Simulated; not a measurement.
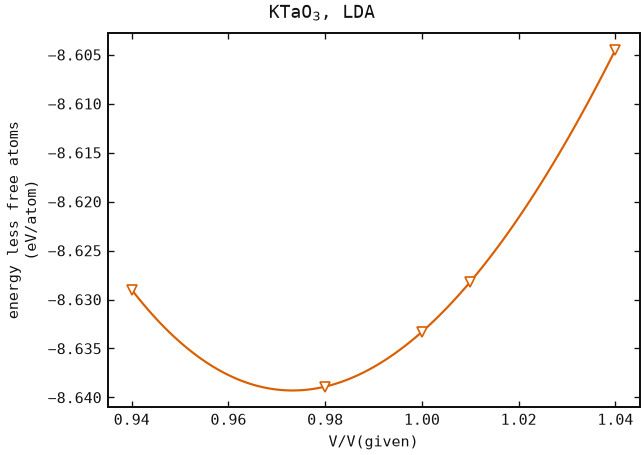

Plotted: energy less free atoms against V/V(given) for KTaO₃, space group Pm-3m (No. 221).

Structure:
```cif
data_structure
_symmetry_space_group_name_H-M 'P 1'
_symmetry_Int_Tables_number 1
_cell_length_a 3.9883
_cell_length_b 3.9883
_cell_length_c 3.9883
_cell_angle_alpha 90.000
_cell_angle_beta 90.000
_cell_angle_gamma 90.000
_cell_volume 63.44
loop_
_atom_site_label
_atom_site_type_symbol
_atom_site_fract_x
_atom_site_fract_y
_atom_site_fract_z
_atom_site_occupancy
K1 K 0.50000 0.50000 0.50000 1
Ta1 Ta 0.00000 0.00000 0.00000 1
O1 O 0.50000 0.00000 0.00000 1
O2 O 0.00000 0.50000 0.00000 1
O3 O 0.00000 0.00000 0.50000 1
```

Method: periodic Kohn-Sham DFT of a crystal at fixed atoms, scaled to the stated factor times the given cell; pressure positive in compression, energy less spherical unpolarised free atoms. Level: LDA.

method all-electron LAPW; relativity scalar; k mesh 5×5×5; occupations Fermi–Dirac; smearing width 0.01 eV; basis error target 0.5 (meV/atom); nucleus Gaussian.

V(given) is 12.69 Å³/atom.

From this curve and the settings, what does the calculation give for the pressure at the same points?

The pressure falls from 8.1 GPa at V/V(given) 0.94 to −12.4 GPa at 1.04, and changes sign near 0.97.

```
V/V(given)  pressure (GPa)
      0.94             8.1
      0.98            -1.5
      1.00            -5.5
      1.01            -7.4
      1.04           -12.4
```

Limits of the calculation: no spin-orbit coupling on heavy atoms.

Time and hardware: 5 timed runs behind this (inputs of 5 atoms) needed 19 to 49 s of wall time each (median 22 s), on 2 threads of Intel Xeon Platinum 8488C (Sapphire Rapids). Launch command: `dft run input.yaml --threads 2 --pin off --max-ram 8192MiB --backend cpu --events-out ev --progress --plain --runs-dir out`. The hosts were shared, so the times are rough. The program was a development build.
